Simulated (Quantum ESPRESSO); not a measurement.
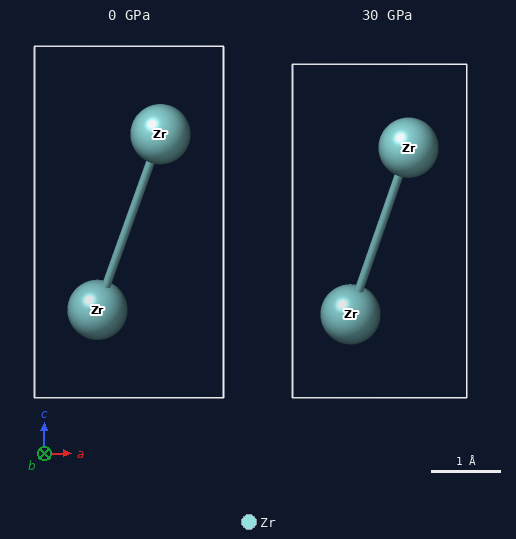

Crystalline Zr (set up in P6_3/mmc), relaxed (cell and atoms) at several target pressures. The picture shows the first and the last member. A ball-and-stick model of the cell of the calculation, seen along the b axis.

Computed with Quantum ESPRESSO 7.5: PBEsol, GBRV 1.5 PBEsol. Set-up: plane-wave cutoff 707.5 eV; k-point mesh 9 × 9 × 5; occupations fermi-dirac; smearing width 0.05 eV; no spin polarisation.

```json
{"pressure (GPa)": "0", "volume (Å³/atom)": "22.462", "a (Å)": "3.182", "c (Å)": "5.125"}
{"pressure (GPa)": "2", "volume (Å³/atom)": "?", "a (Å)": "?", "c (Å)": "?"}
{"pressure (GPa)": "5", "volume (Å³/atom)": "21.427", "a (Å)": "3.127", "c (Å)": "5.062"}
{"pressure (GPa)": "10", "volume (Å³/atom)": "20.535", "a (Å)": "3.074", "c (Å)": "5.018"}
{"pressure (GPa)": "20", "volume (Å³/atom)": "19.144", "a (Å)": "2.994", "c (Å)": "4.933"}
{"pressure (GPa)": "30", "volume (Å³/atom)": "18.084", "a (Å)": "2.931", "c (Å)": "4.863"}
```

### One row is withheld. What does the calculation give there?

Murnaghan's form V = V₀(1 + B′P/B₀)^(−1/B′), with V₀ = 22.462 Å³ from the row at zero pressure, fits the other rows with B₀ = 97.1 GPa and B′ = 3.08 (largest miss 0.013 Å³). At 2 GPa it gives 22.462 × (1 + 3.08 × 2/97.1)^(−1/3.08) = 22.018 Å³ per atom. The calculation gives 22.030 Å³/atom (a = 3.159 Å, c = 5.098 Å). The estimate is 0.012 Å³/atom too low. From the first member to the last: Zr–Zr 3.182 → 2.931 Å, Zr–Zr 3.153 → 2.962 Å.

The whole series:

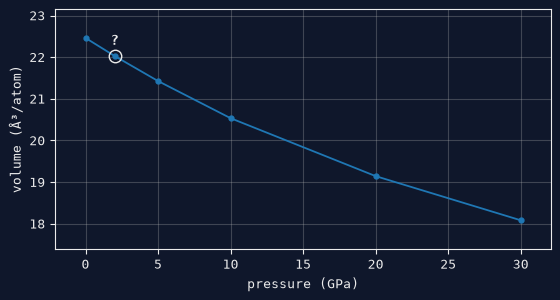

Whether another phase lies lower wasn't checked.

Cost: 6 timed runs behind this (PBEsol cell relaxation; inputs of 2 atoms) needed 61 to 71 s of wall time each (median 69 s), on 2 MPI ranks of Arm Neoverse V2. Launch command: `OMP_NUM_THREADS=1 mpirun -n 2 pw.x -nk 2 -in pw.in > pw.out`. The hosts were shared, so the times are rough.
